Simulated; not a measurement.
Read the following structure.

```cif
data_structure
_symmetry_space_group_name_H-M 'P -6 m 2'
_symmetry_Int_Tables_number 187
_cell_length_a 3.1495
_cell_length_b 3.1495
_cell_length_c 6.6475
_cell_angle_alpha 90.000
_cell_angle_beta 90.000
_cell_angle_gamma 120.000
_cell_volume 57.11
loop_
_atom_site_label
_atom_site_type_symbol
_atom_site_symmetry_multiplicity
_atom_site_Wyckoff_symbol
_atom_site_fract_x
_atom_site_fract_y
_atom_site_fract_z
_atom_site_occupancy
Mo1 Mo 1 a 0.00000 0.00000 0.00000 1
S1 S 2 h 0.33333 0.66667 0.23569 1
```

> Give a crystallographic description of this input.

The structure is one of MoS2. Space group: P-6m2 (No. 187). Lattice: primitive hexagonal. In the cell are 1 Mo, 2 S, which makes 1 formula unit. Mo bonds to six S in a trigonal prismatic arrangement at 2.40 Å. Each S atom is coordinated by three Mo in a trigonal pyramidal arrangement at 2.40 Å. Some metal-metal contacts may not be counted. The contacts within bonding distance build MoS2 layers parallel to (001).

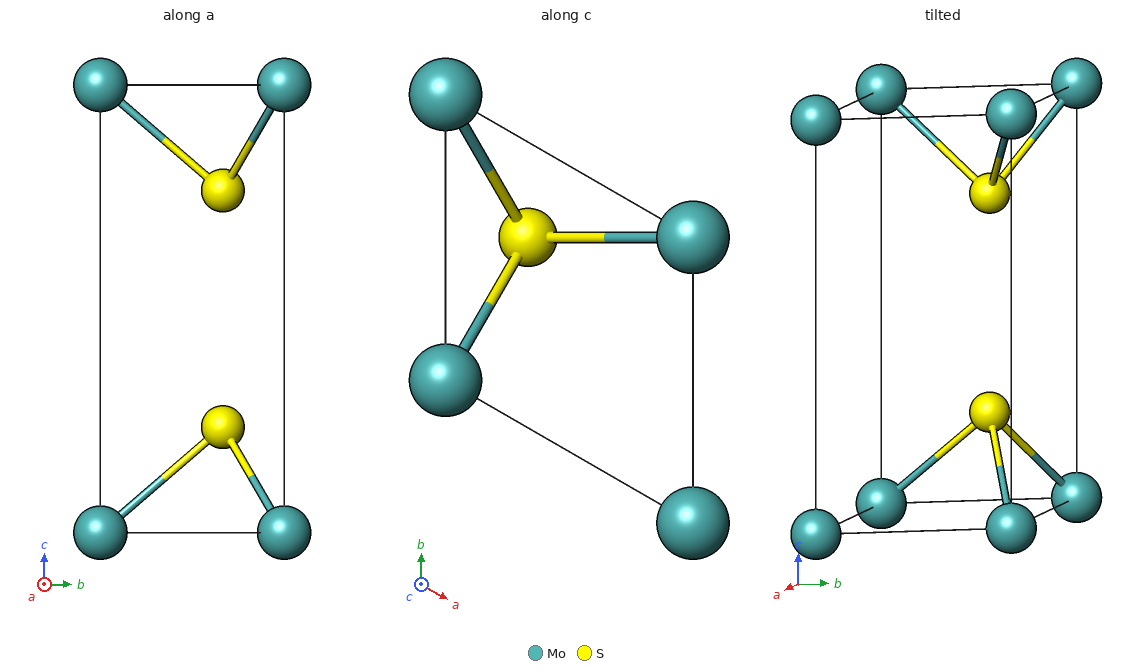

Drawn in the ball-and-stick manner and seen along the a axis, along the c axis and slightly off an axis. The frame is the conventional unit cell; atoms at its boundary are shown with their periodic copies.

The model was built from a structure listed in the Materials Project. Earlier steps of the study may have refined or changed the cell and positions. It was run through an electronic-structure code as a DFT input.
